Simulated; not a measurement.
**Geometry relaxation of Cu8H (part 2 of 2)**

The same run, continued: Cu8H (slab, 9 atoms in the cell); DFT PBEsol, scalar-relativistic, plane waves, PAW, no spin polarisation; cutoff 420 eV, 12×12×1 k-mesh, Gaussian smearing of 0.1 eV. The structure derives from a Materials Project entry. The input holds or restrains some coordinates. It belongs to a series of runs on one base structure; here: H put at a top Cu site.

Geometry of the input (Å; fractional positions):
```
2.5198  0.0000  0.0000
-1.2599  2.1822  0.0000
0.0000  0.0000  33.4117
Cu 0.3333  0.6667  0.2544
Cu 0.0000  0.0000  0.3160
Cu 0.6667  0.3333  0.3776
Cu 0.0000  0.0000  0.4393
Cu 0.3333  0.6667  0.5008
Cu 0.0000  0.0000  0.5621
Cu 0.6667  0.3333  0.6233
Cu 0.0000  0.0000  0.6845
H  0.0000  0.0000  0.7336
```

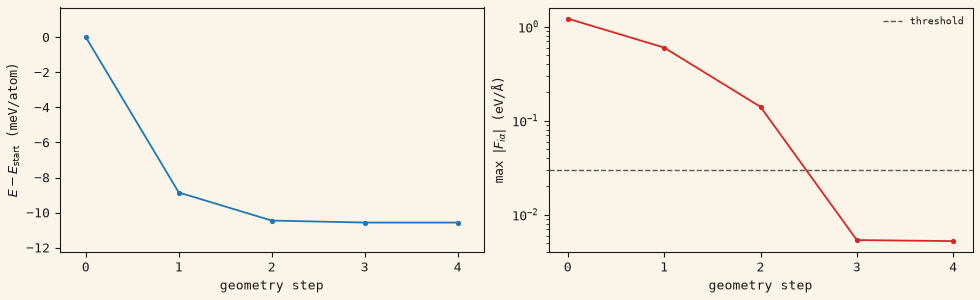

**Figure 1.** Progress of the restrained relaxation, step by step (the first geometry is step 0 here and step 1 in the log).

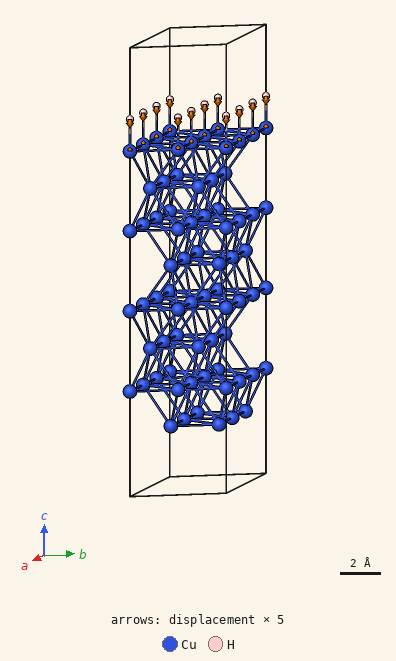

**Figure 2.** The starting structure with the displacements as orange arrows, magnified 5 times (ball-and-stick view of the 3 × 2 repeat of the cell, with the vacuum cut short, seen slightly off an axis). Over 4 geometry steps the energy falls by 10.6 meV per atom. The largest force component left free by the constraints goes from 1.2 to 0.0052 eV/Å. H9 moves most: 0.097 Å. Largest moves by element: H 0.097 Å, Cu 0.048 Å. The lattice vectors keep their values. Distances before and after: Cu8–H9 1.640 → 1.496 Å, Cu7–Cu8 2.509 → 2.533 Å, Cu6–Cu7 2.508 → 2.520 Å. (Atoms are counted from 1 in the order of the input.)

```
WARN: The output density's exchange-correlation potential varies sharply where the density is thin. Do not read a vacuum level from v_tot or v_xc, or from such a field of the output density. On a cell that repeats whose density bears no net charge and no dipole along the vacuum's axis use v_es (v_loc + v_h of the components); under efield.dipole_correction with no amplitude use v_es + v_field, which holds any external_charges[].barrier, or the levels of the report's work_function block, which leave it out; under a non-zero efield.amplitude the vacuum is tilted and has no level; on a cell that repeats and bears such a dipole with no correction it is tilted too, and efield.dipole_correction with no amplitude gives each side of its ramp a level where efield: is served; in a cell that repeats whose density bears a net charge (total_charge, or a fill off its count) it is curved and has none; of a slab under crystal.periodic whose density bears no net charge use v_es, which has a level on each side, short of where the two are joined; of another it falls or rises all the way out and has none; of a slab beside external_charges read slab_vacuum_level instead, which it has where they leave it neutral. The grid or the basis barely resolves most such structure, and the values can differ between equally converged runs; as a rule a tighter scf.convergence.dr2_threshold does not remove it. Where the density itself ripples (under the LDA too) a higher basis.ecutwfc lessens it. The files hold the spikes' plane waves up to the density's cutoff. Files: v_tot_of_output_density and the like, and their columns of v_z.tsv (output.write_potential); v_xc_of_output_density and the like, and their columns of v_comp_z.tsv (output.write_potential_components). Measured: with its Gaussian average of σ = 0.25 Å subtracted twice, the exchange-correlation potential is over 0.1 eV at 6 of the grid points where the equally averaged density (valence and model cores) is under 1e-3 e/Å³, and 0.103 eV at the most among them, at an averaged density of 8.6e-9 e/Å³. See output.write_potential in the manual, Limitations
SCF converged after 6 iterations
Free energy (F): -52724.007944 eV
Harris-Foulkes:  -52724.007944 eV  (|F-HF|=2.57e-9)
Internal energy: -52723.990223 eV  (E = F + TS)
E sigma→0 (E₀):  -52723.999083 eV
Entropy (-TS):   -0.017721 eV (-1.969 meV/atom)
Fermi energy:    6.104586 eV
Dipole field:    D = -0.009543 V/Å  (p = -0.009689 e·Å, saw-weighted, corrected)
Work function:   Φ+ = 5.3222 eV   Φ− = 5.0033 eV
Levels:          The Fermi level and band energies are counted from a zero that moves with the ramp; work functions are not
--- Per-component energies (eV) ---
  E_band       = -4486.089151
  E_kinetic    = 2415.508767
  E_local      = -581855.446001  (includes V_loc(G=0)·N_el)
  E_nonlocal   = 3128.729653
  E_hartree    = 288174.206513
  E_xc         = -721.681537
  E_vxc        = -935.464997  (∫ρ·V_xc dr)
  E_paw        = -13006.125877  (= ΣΔE_a)
  E_vpaw       = -3586.768111  (= ΣTr[D̂ρ^β])
  E_aug_tail   = 0.001008  (compensation charges beyond the density's cutoff)
  E_efield     = 0.000046  (sawtooth field / dipole correction)
  E_vefield    = -1.085552  (∫n·V_field dr)
  E_ewald      = 249139.167589
  E_core_change = 1.649618  (= ΣΔE_core)
  E_smearing   = -0.017721  (= −TS)
  E_closure    = 0.000000  (closes the sum)
  Σ components = -52724.007944   (vs F -52724.007944, Δ=0.00e0)
--- Forces (eV/Å), atoms counted from 1 ---
  atom   1  Cu     0.00000000     0.00000000     0.08380227
  atom   2  Cu     0.00000000    -0.00000000    -0.03791912
  atom   3  Cu    -0.00000000     0.00000000    -0.01194255
  atom   4  Cu     0.00000000    -0.00000000    -0.03632562
  atom   5  Cu     0.00000000     0.00000000     0.00029781
  atom   6  Cu     0.00000000    -0.00000000    -0.00187611
  atom   7  Cu    -0.00000000     0.00000000     0.00166678
  atom   8  Cu    -0.00000000     0.00000000     0.00523286
  atom   9  H      0.00000000    -0.00000000    -0.00292964
  max |Σ_I F_I| component: 6.67e-6 eV/Å
--- Band table (eV; the first three rows and the last of 19) ---
  k-point 0: bands = ["-106.4619", "-106.2345", "-106.1989", "-106.1827", "-106.1703", "-106.1539", "-106.1130", "-105.9400", "-64.1801", "-63.8224", "-63.8224", "-63.7723", "-63.7421", "-63.7264", "-63.7005", "-63.7005", "-63.6939", "-63.6746", "-63.6746", "-63.6574", "-63.6574", "-63.6504", "-63.6393", "-63.6393", "-63.6231", "-63.6190", "-63.6190", "-63.5746", "-63.5746", "-63.4453", "-63.4453", "-63.4011", "-3.4818", "-3.1279", "-2.5659", "-1.8074", "-0.9342", "-0.1147", "0.4937", "0.7767", "0.9672", "2.7987", "2.8403", "2.9247", "2.9996", "3.0176", "3.0176", "3.0298", "3.0298", "3.0575", "3.0600", "3.0600", "3.0735", "3.0735", "3.1599", "3.1599", "3.2037", "3.2037", "3.2280", "3.2280", "3.3582", "3.3582", "3.4379", "3.7007", "3.7007", "3.8359", "3.8359", "3.9456", "3.9456", "4.0822", "4.0822", "4.1470", "4.1470", "4.2731", "4.3235", "4.3235", "4.4434", "4.4434", "4.5261", "4.5261", "5.4732", "9.5777", "10.6188", "11.2334", "11.4784", "12.3070", "12.5689", "13.9933", "14.0763", "15.9498", "16.1086", "18.1697"]
  k-point 1: bands = ["-106.4612", "-106.2338", "-106.1981", "-106.1818", "-106.1695", "-106.1532", "-106.1122", "-105.9393", "-64.1792", "-63.8291", "-63.8240", "-63.7706", "-63.7402", "-63.7255", "-63.7075", "-63.7021", "-63.6937", "-63.6814", "-63.6763", "-63.6649", "-63.6592", "-63.6510", "-63.6439", "-63.6410", "-63.6262", "-63.6221", "-63.6205", "-63.5808", "-63.5762", "-63.4518", "-63.4469", "-63.4005", "-3.2512", "-2.9010", "-2.3448", "-1.5945", "-0.7321", "0.0733", "0.6615", "0.9259", "1.0587", "2.7041", "2.7520", "2.8392", "2.8640", "2.9423", "2.9539", "2.9983", "3.0545", "3.0828", "3.0907", "3.0968", "3.1014", "3.1329", "3.1564", "3.1660", "3.2291", "3.2410", "3.2732", "3.2839", "3.2987", "3.3233", "3.4318", "3.5338", "3.6689", "3.7146", "3.7998", "3.8063", "3.9293", "3.9511", "4.0775", "4.0947", "4.1525", "4.2035", "4.3302", "4.3533", "4.4513", "4.5321", "4.6779", "5.2563", "6.0978", "9.7320", "10.7955", "11.4109", "11.6842", "12.5094", "12.7602", "14.1934", "14.2728", "16.1462", "16.3081", "18.3599"]
  k-point 2: bands = ["-106.4591", "-106.2317", "-106.1959", "-106.1796", "-106.1673", "-106.1514", "-106.1102", "-105.9372", "-64.1769", "-63.8472", "-63.8285", "-63.7662", "-63.7350", "-63.7269", "-63.7217", "-63.7067", "-63.7010", "-63.6947", "-63.6818", "-63.6809", "-63.6644", "-63.6639", "-63.6481", "-63.6457", "-63.6408", "-63.6245", "-63.6239", "-63.5976", "-63.5806", "-63.4695", "-63.4514", "-63.3987", "-2.5768", "-2.2398", "-1.7056", "-0.9872", "-0.1686", "0.5810", "1.1001", "1.2993", "1.3205", "2.4866", "2.5150", "2.5751", "2.6458", "2.6985", "2.7899", "2.8090", "2.8780", "2.9732", "3.0424", "3.1069", "3.1222", "3.1838", "3.2389", "3.2557", "3.2936", "3.3092", "3.3702", "3.3798", "3.4039", "3.4540", "3.4997", "3.5817", "3.6006", "3.6700", "3.7204", "3.7904", "3.8319", "3.9227", "4.0390", "4.0716", "4.1628", "4.3319", "4.3410", "4.4675", "4.5485", "4.7105", "5.3229", "6.2337", "7.2683", "10.1767", "11.3254", "11.9835", "12.3018", "13.1164", "13.3465", "14.7862", "14.8679", "16.7161", "16.9042", "18.8641"]
  k-point 18: bands = ["-106.4493", "-106.2216", "-106.1858", "-106.1689", "-106.1566", "-106.1430", "-106.1007", "-105.9273", "-64.1658", "-63.8920", "-63.8905", "-63.7721", "-63.7695", "-63.7502", "-63.7471", "-63.7450", "-63.7333", "-63.7304", "-63.7137", "-63.7117", "-63.7075", "-63.7040", "-63.6840", "-63.6830", "-63.6627", "-63.6612", "-63.6417", "-63.6333", "-63.6323", "-63.5138", "-63.5126", "-63.3903", "1.7169", "1.8829", "1.9038", "1.9567", "1.9599", "1.9637", "2.0224", "2.0260", "2.0266", "2.0876", "2.1399", "2.1451", "2.1900", "2.2057", "2.3572", "2.7124", "2.7552", "2.7768", "2.7777", "2.8515", "2.9033", "2.9073", "2.9263", "3.1982", "3.2625", "3.3241", "3.5328", "3.6229", "3.6372", "3.9374", "3.9389", "4.0109", "4.0139", "4.3598", "4.3723", "4.3991", "4.4235", "4.4667", "4.4772", "4.4844", "7.1483", "9.4900", "9.4969", "9.6367", "9.7260", "9.8928", "9.9346", "10.1385", "10.3427", "10.6081", "10.7443", "10.7909", "11.1102", "12.4513", "12.7561", "13.1143", "13.5332", "13.6497", "14.5422", "14.5597"]
--- Relaxed structure (5 steps of the walk, 5 accepted, 0 SCFs on fresh bases) ---
  F+E_penalty+E_count = -52724.00794363 eV   max|allowed force component| = 5.233e-3 eV/Å
  atoms:
    - { symbol: Cu, position: [0.33333333333333337, 0.6666666666666669, 0.2544019326] }
    - { symbol: Cu, position: [0.0, 0.0, 0.3160214834999999] }
    - { symbol: Cu, position: [0.6666666666666667, 0.33333333333333337, 0.3776410345] }
    - { symbol: Cu, position: [0.0, 0.0, 0.43926058539999996] }
    - { symbol: Cu, position: [0.33333333333333337, 0.6666666666666669, 0.5008664239152467] }
    - { symbol: Cu, position: [1.4603718789189795e-34, 8.825596203196161e-35, 0.562260925545613] }
    - { symbol: Cu, position: [0.6666666666666667, 0.33333333333333337, 0.6238628114647335] }
    - { symbol: Cu, position: [-1.1084799362709473e-34, -3.236051941228097e-34, 0.6859119528614898] }
    - { symbol: H, position: [-1.2555732063293822e-34, -3.5302384813391296e-34, 0.7306812236488299] }
```

### Trajectory as extended XYZ (Å, eV, eV/Å), 5 frames, from step=1 to step=5
```
9
Lattice="2.5198 0.0000 0.0000 -1.2599 2.1822 0.0000 0.0000 0.0000 33.4117" Properties=species:S:1:pos:R:3:forces:R:3 step=1 energy=-52723.91283
Cu    0.0000    1.4548    8.5000    0.0000   0.0000   0.0839
Cu    0.0000    0.0000   10.5588    0.0000   0.0000  -0.0382
Cu    1.2599    0.7274   12.6176    0.0000   0.0000  -0.0112
Cu    0.0000    0.0000   14.6764    0.0000   0.0000  -0.0493
Cu    0.0000    1.4548   16.7322    0.0000   0.0000   0.0021
Cu    0.0000    0.0000   18.7823    0.0000   0.0000  -0.0590
Cu    1.2599    0.7274   20.8255    0.0000   0.0000  -0.0096
Cu    0.0000    0.0000   22.8698    0.0000   0.0000   1.2213
H     0.0000    0.0000   24.5098    0.0000   0.0000  -1.1398
9
Lattice="2.5198 0.0000 0.0000 -1.2599 2.1822 0.0000 0.0000 0.0000 33.4117" Properties=species:S:1:pos:R:3:forces:R:3 step=2 energy=-52723.99252
Cu    0.0000    1.4548    8.5000    0.0000   0.0000   0.0837
Cu    0.0000    0.0000   10.5588    0.0000   0.0000  -0.0378
Cu    1.2599    0.7274   12.6176    0.0000   0.0000  -0.0117
Cu    0.0000    0.0000   14.6764    0.0000   0.0000  -0.0410
Cu    0.0000    1.4548   16.7339    0.0000   0.0000   0.0035
Cu    0.0000    0.0000   18.7855    0.0000   0.0000  -0.0414
Cu    1.2599    0.7274   20.8352    0.0000   0.0000  -0.0367
Cu    0.0000    0.0000   22.8868    0.0000   0.0000   0.6005
H     0.0000    0.0000   24.4350    0.0000   0.0000  -0.5193
9
Lattice="2.5198 0.0000 0.0000 -1.2599 2.1822 0.0000 0.0000 0.0000 33.4117" Properties=species:S:1:pos:R:3:forces:R:3 step=3 energy=-52724.00692
Cu    0.0000    1.4548    8.5000    0.0000   0.0000   0.0838
Cu    0.0000    0.0000   10.5588    0.0000   0.0000  -0.0378
Cu    1.2599    0.7274   12.6176    0.0000   0.0000  -0.0121
Cu    0.0000    0.0000   14.6764    0.0000   0.0000  -0.0355
Cu    0.0000    1.4548   16.7349    0.0000   0.0000   0.0029
Cu    0.0000    0.0000   18.7870    0.0000   0.0000  -0.0144
Cu    1.2599    0.7274   20.8437    0.0000   0.0000  -0.0315
Cu    0.0000    0.0000   22.9088    0.0000   0.0000  -0.0957
H     0.0000    0.0000   24.3928    0.0000   0.0000   0.1406
9
Lattice="2.5198 0.0000 0.0000 -1.2599 2.1822 0.0000 0.0000 0.0000 33.4117" Properties=species:S:1:pos:R:3:forces:R:3 step=4 energy=-52724.00794
Cu    0.0000    1.4548    8.5000    0.0000   0.0000   0.0838
Cu    0.0000    0.0000   10.5588    0.0000   0.0000  -0.0379
Cu    1.2599    0.7274   12.6176    0.0000   0.0000  -0.0119
Cu    0.0000    0.0000   14.6764    0.0000   0.0000  -0.0363
Cu    0.0000    1.4548   16.7348    0.0000   0.0000   0.0003
Cu    0.0000    0.0000   18.7861    0.0000   0.0000  -0.0018
Cu    1.2599    0.7274   20.8443    0.0000   0.0000   0.0016
Cu    0.0000    0.0000   22.9175    0.0000   0.0000   0.0054
H     0.0000    0.0000   24.4133    0.0000   0.0000  -0.0030
9
Lattice="2.5198 0.0000 0.0000 -1.2599 2.1822 0.0000 0.0000 0.0000 33.4117" Properties=species:S:1:pos:R:3:forces:R:3 step=5 energy=-52724.00794
Cu    0.0000    1.4548    8.5000    0.0000   0.0000   0.0838
Cu    0.0000    0.0000   10.5588    0.0000   0.0000  -0.0379
Cu    1.2599    0.7274   12.6176    0.0000   0.0000  -0.0119
Cu    0.0000    0.0000   14.6764    0.0000   0.0000  -0.0363
Cu    0.0000    1.4548   16.7348    0.0000   0.0000   0.0003
Cu    0.0000    0.0000   18.7861    0.0000   0.0000  -0.0019
Cu    1.2599    0.7274   20.8443    0.0000   0.0000   0.0017
Cu    0.0000    0.0000   22.9175    0.0000   0.0000   0.0052
H     0.0000    0.0000   24.4133    0.0000   0.0000  -0.0029
```

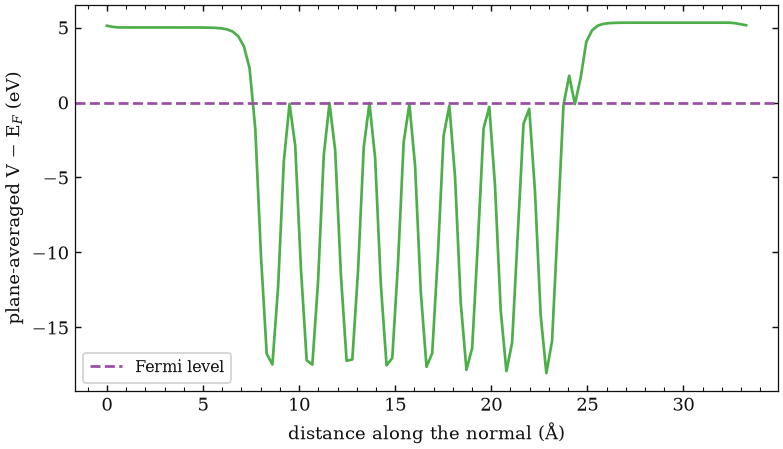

**Figure 3.** Plane average of the electrostatic potential energy of an electron across the cell, from the Fermi level. The vacuum level lies 5.32 eV above the Fermi level on the upper side and 5.00 eV on the lower.

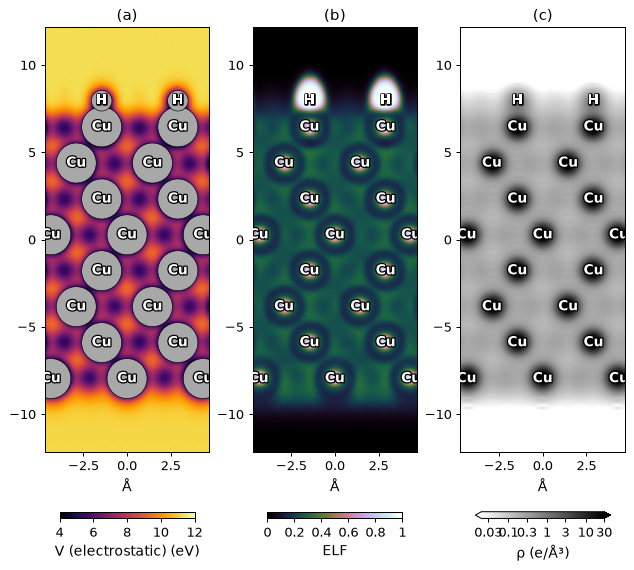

**Figure 4.** (a) electrostatic potential (local pseudopotential plus Hartree) felt by an electron; (b) ELF; (c) valence electron density on the (110) plane of the calculation cell, a cut from vacuum to vacuum. Grey discs, where drawn, cover atomic cores. Cu–H (1.50 Å): the density is about 1.5 e/Å³ at the midpoint, with its minimum of 0.88 e/Å³ about 1.0 Å from Cu; the ELF climbs to about 1 towards the hydrogen, as it does in any bond to H. Cu–Cu (2.51 Å): ρ at the midpoint is about 0.29 e/Å³; the ELF is about 0.20 at the midpoint; no shared electron pair. The density dies away to nearly zero in the vacuum. The strong features right at Cu lie inside the PAW spheres (semicore, d or f shells) and say nothing about bonding. In a PAW calculation such maps are meaningful between the atoms, not at the nuclei.

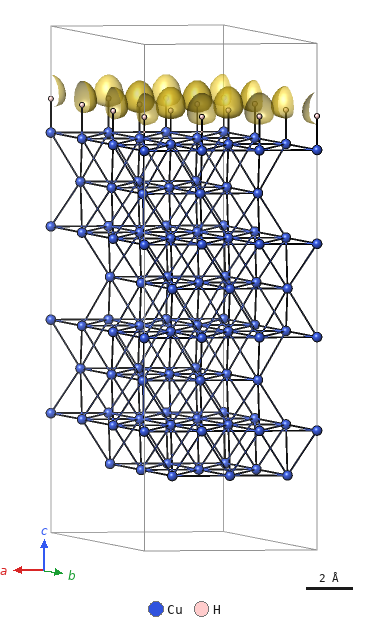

**Figure 5.** Isosurface of the ELF at 0.9 (yellow), seen at an oblique angle. Core shells and regions of very low density are left out. Sticks mark near contacts. Values along some short contacts: Cu–H (1.50 Å): the ELF climbs to about 1 towards the hydrogen. Cu–Cu (2.51 Å): the ELF is about 0.20 at the midpoint; no shared electron pair.

Time and hardware: the PBEsol relaxation behind this (9 atoms in its input) needed 3.4 min on 2 threads of Intel Xeon at 2.5 GHz (Skylake/Cascade Lake), with a peak memory of 0.64 GiB. The command was `dft run input.yaml --threads 2 --pin off --max-ram 5120MiB --backend cpu --events-out ev --progress --plain --runs-dir out`. The host was shared, and the program was a development build.
